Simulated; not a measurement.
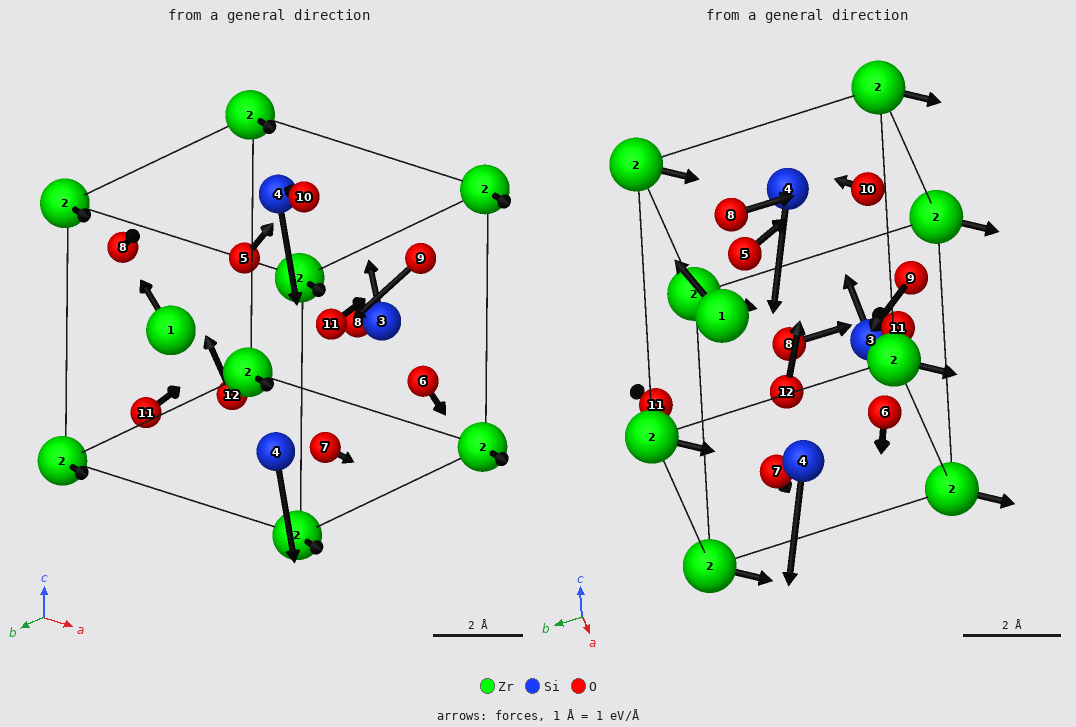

We look at a spheres-only model of the crystal from two general directions. The edges of the cell (the run's own, in a reduced setting) are marked. The arrows are the computed forces on the atoms.

System: ZrSiO$_{4}$. Results below were computed with DFT PBE, scalar-relativistic, plane waves, PAW; the settings were wavefunction cutoff 420 eV, k-points about 0.23 Å⁻¹ apart, Gaussian smearing of 0.02 eV, no spin polarisation.

Q: Has this structure been optimised to equilibrium?

A: No. The atoms still feel forces of up to about 2.2 eV/Å, far above a usual threshold of 0.01 to 0.03 eV/Å.

Q: Where is the maximum force, and how large is it?

A: Si4, about 2.2 eV/Å.

The model was built from a structure as deposited in the Crystallography Open Database. The cell was then strained or its atoms displaced on purpose. It was run through an electronic-structure code as a DFT input.

Run time: the PBE single point behind this (12 atoms in its input) needed 60 s of wall time on 2 threads of Arm Neoverse V1, with a peak memory of 0.82 GiB. The host was shared, and the program was a development build.
